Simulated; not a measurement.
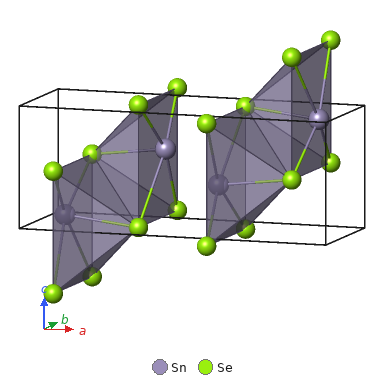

System: SnSe, space group Pnma (No. 62). The picture shows the conventional cell.

The cell holds 8 atoms.

Method: volume and cell lengths of one structure relaxed by several density functionals; plane waves with PAW datasets, Γ-centred k mesh. All runs: no spin polarisation.

```json
{"setting": "occupations", "value": "Gaussian"}
{"setting": "smearing width", "value": "0.02 eV"}
```

The space group named is that of the starting cell.

Predict the volume by functional. The cases: PBE; PBE+D3(BJ); LDA.

LDA gives 25.13 Å³/atom, PBE+D3(BJ) 26.24 Å³/atom and PBE 28.30 Å³/atom.

| functional | volume (Å³/atom) | gap on the k mesh (eV) |
| --- | --- | --- |
| PBE | 28.30 | 0.703 |
| PBE+D3(BJ) | 26.24 | 0.566 |
| LDA | 25.13 | 0.440 |

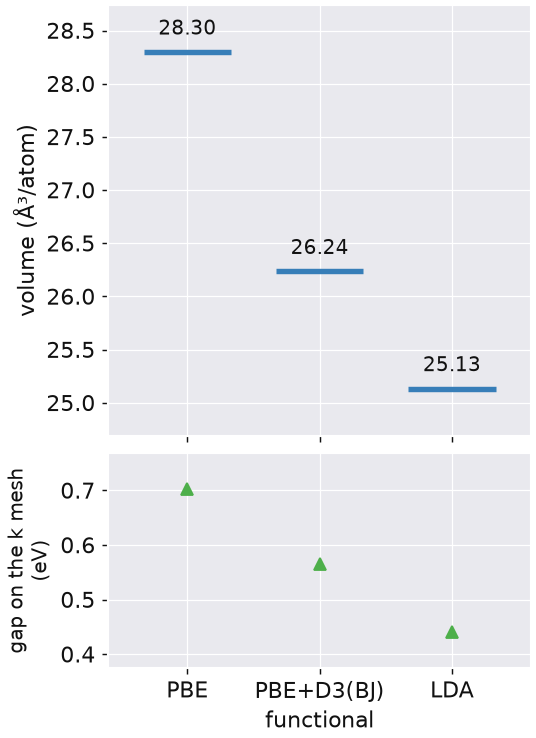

Keep in mind: a crossing between the sampled k points may be missed.

Time and hardware: 3 of the runs behind this (inputs of 8 atoms) needed 1.8 to 4.3 min of wall time each, on 2 threads of Intel Xeon Platinum 8175M (Skylake/Cascade Lake). The hosts were shared with other jobs. The program was a development build.
